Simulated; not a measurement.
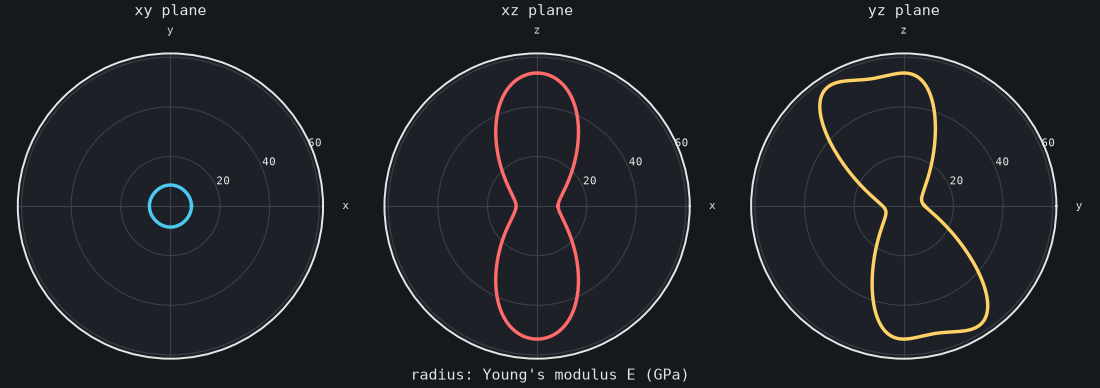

Plotted: Young's modulus as a function of direction in the xy, xz and yz planes.

Calculation: plane-wave DFT, no spin polarisation; elastic constants in Voigt order on the axes of the given cell. Level: PBE.

Q: For which of these solids was it computed?
A. C, P6_3/mmc (No. 194), 5.7 Å³/atom
B. Se, P3_121 (No. 152), 27.3 Å³/atom
C. ZrS₂, P-3m1 (No. 164), 23.8 Å³/atom

A: B, Se: E along x, y, z: 8.48, 8.48, 53.6 GPa. The others give: ZrS₂, E along x, y, z: 119, 119, 18.9 GPa; C, E along x, y, z: 1160, 1160, 1400 GPa.

For C, limits of the calculation: cell stressed by over 3 GPa; pulay correction over one gpa.

Cost: 3 timed runs behind this (PBE elastic-constant; inputs of 3 to 4 atoms) took 28 s to 3.9 min of wall time each, on 2 threads of Intel Xeon at 2.5 GHz (Skylake/Cascade Lake). The hosts were shared, and the program was a development build.
